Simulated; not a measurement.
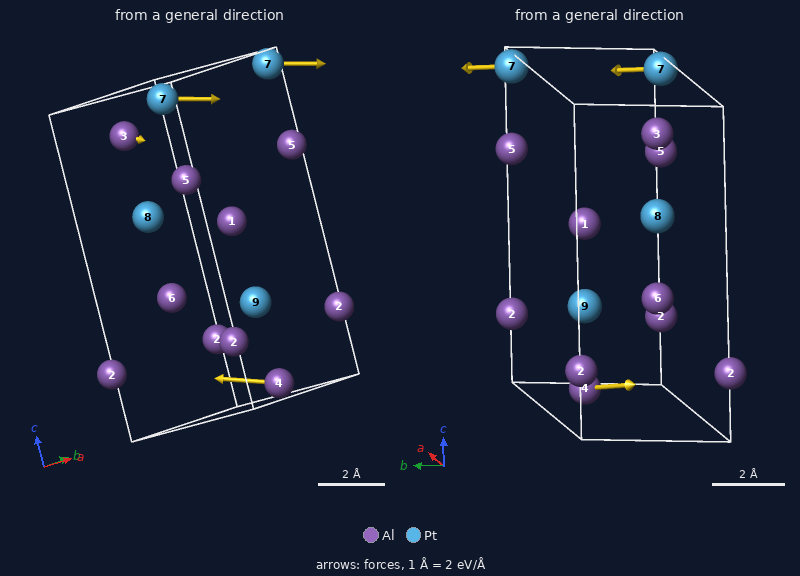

We look at a spheres-only model of the crystal from two general directions. Thin lines show the simulation cell, with boundary atoms drawn in all their periodic places. The arrows are the computed forces on the atoms.

System: Al₂Pt. Setup: DFT PBE, scalar-relativistic, plane waves, PAW; a kinetic-energy cutoff of 420 eV, a 13×13×5 grid in reciprocal space, Gaussian smearing of 0.15 eV, no spin polarisation.

**Is the structure at a minimum of the energy?**

No. The atoms still feel forces of up to about 3.1 eV/Å, far above a usual threshold of 0.01 to 0.03 eV/Å.

**Find the atom with the largest force.**

Al4, about 3.1 eV/Å.

Origin of the cell: a structure as deposited in the Crystallography Open Database. The cell was then strained or its atoms displaced on purpose. It was the input of a calculation with the program.

Timing: the PBE single point behind this (9 atoms in its input) took 2.5 min (wall time) on 2 threads of Arm Neoverse V1, with a peak memory of 1.9 GiB. The host was shared, so the time is rough. The program was a development build.
